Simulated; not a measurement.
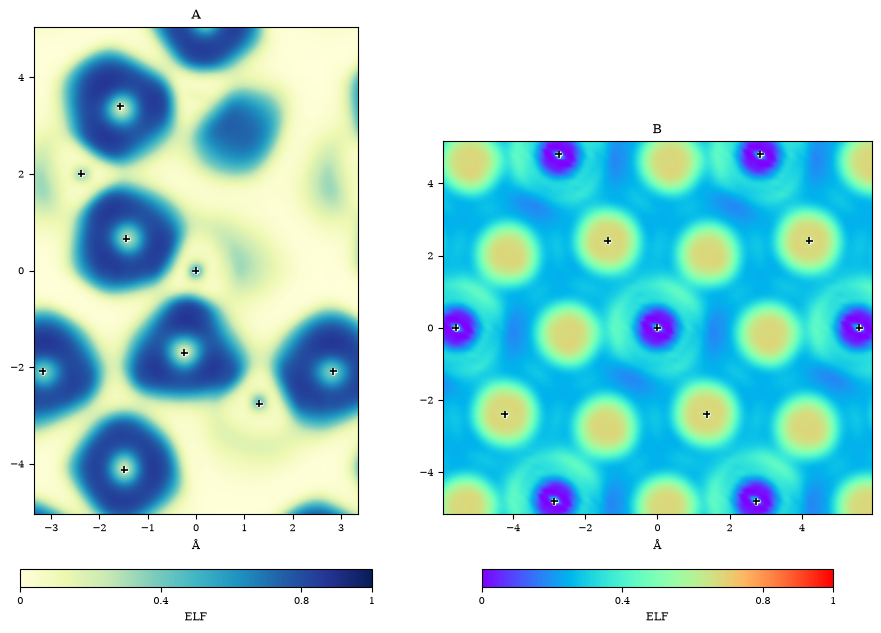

The ELF of 2 systems, each on a plane through atoms (crosses mark nuclei in the plane).

These are results of DFT PBE, scalar-relativistic, plane waves, PAW, not measurements.

System 1: SiO$_{2}$ (amorphous cell), the (011) plane of the calculation cell. 

System 2: GePt$_{3}$, the (110) plane of the conventional cell. Space group C2/m; a cell that goes back to a database of computed crystals (as listed there, or changed since), not necessarily the ambient phase; computed pressure about 5 GPa in this cell.

```yaml
crystal:
  lattice:
    - [7.83021, 0.00000, 0.00000]
    - [0.00000, 7.82476, 0.00000]
    - [-3.90709, 0.00000, 3.99541]
  atoms:
    - { symbol: Ge, position: [0.25129, 0.00000, 0.50012] }
    - { symbol: Ge, position: [0.75129, 0.50000, 0.50012] }
    - { symbol: Ge, position: [0.24871, 0.50000, 0.49988] }
    - { symbol: Ge, position: [0.74871, 0.00000, 0.49988] }
    - { symbol: Pt, position: [0.00000, 0.74920, 0.50000] }
    - { symbol: Pt, position: [0.50000, 0.24920, 0.50000] }
    - { symbol: Pt, position: [0.00000, 0.25080, 0.50000] }
    - { symbol: Pt, position: [0.50000, 0.75080, 0.50000] }
    - { symbol: Pt, position: [0.19280, 0.50000, 0.00227] }
    - { symbol: Pt, position: [0.69280, 0.00000, 0.00227] }
    - { symbol: Pt, position: [0.30720, 0.00000, 0.99773] }
    - { symbol: Pt, position: [0.80720, 0.50000, 0.99773] }
    - { symbol: Pt, position: [0.00000, 0.19158, 0.00000] }
    - { symbol: Pt, position: [0.50000, 0.69158, 0.00000] }
    - { symbol: Pt, position: [0.00000, 0.80842, 0.00000] }
    - { symbol: Pt, position: [0.50000, 0.30842, 0.00000] }
```

Match each panel to its system.

Panel A is system 1, SiO$_{2}$: the plane holds Si and O. Si–O (1.59 Å): the ELF peaks at about 0.85 between the atoms; a polar covalent bond. Panel B is system 2, GePt$_{3}$: the plane holds Ge and Pt. Ge–Pt (2.76 Å): the ELF is about 0.35 at the midpoint: no localised pair shows between them.

Of two timed runs behind this (PBE single point; inputs of 8 to 21 atoms), the shorter took 35 s of wall time and the longer 2 min, on 2 threads of Intel Xeon Platinum 8375C (Ice Lake) or Intel Xeon at 2.5 GHz (Skylake/Cascade Lake). Launch command: `dft run input.yaml --threads 2 --pin off --max-ram 5120MiB --backend cpu --events-out ev --progress --plain --runs-dir out`. The hosts were shared, and the program was a development build.
